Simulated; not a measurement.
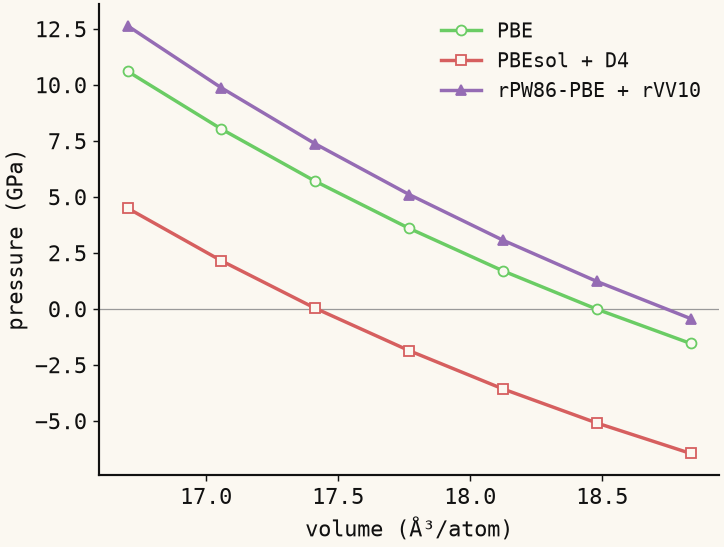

The plot gives the computed pressure against volume, with one curve for each functional, for SnO (space group P4/nmm).

Method: plane-wave DFT, no spin polarisation; energies at scaled volumes of the given cell, shape and fractions fixed, counted from the fit's minimum, third-order Birch-Murnaghan fit. All runs: no spin polarisation.

k mesh 7×7×6; occupations Fermi–Dirac; smearing width 0.05 eV; potentials built-in PAW; wave cutoff 420 eV.

Settings that differ: PBE: density cutoff 1680 eV; PBEsol + D4: density cutoff 1680 eV; rPW86-PBE + rVV10: density cutoff 2100 eV.

**Order the curves by fitted equilibrium volume, smallest first.**

PBEsol + D4 17.419, PBE 18.480, rPW86-PBE + rVV10 18.741 Å³/atom.

**For PBE: how does the pressure vary with volume?**

It falls from 10.61 GPa at volume 16.70 Å³/atom to −1.54 GPa at 18.84 Å³/atom, and changes sign near 18.48 Å³/atom.

**For PBEsol + D4: what does the pressure do across the range?**

It falls from 4.50 GPa at volume 16.70 Å³/atom to −6.45 GPa at 18.84 Å³/atom, and changes sign near 17.42 Å³/atom.

Keep in mind: the functional was run on potentials made for another functional (rPW86-PBE + rVV10); the atomic fractions, and in a volume scan the shape, are frozen while scaling, which makes layered, chain and framework solids too stiff.

Timing: 24 timed runs behind this (inputs of 4 atoms) took 1.1 to 14 s of wall time each (median 1.8 s), on 2 threads of Intel Xeon Platinum 8581C (Emerald Rapids). For example: PBE single point (7 runs), 1.1 to 1.7 s each; PBEsol+D4 equation of state, 11 s. The times give a sense of scale, and aren't a controlled comparison. The hosts were shared, and the program was a development build.
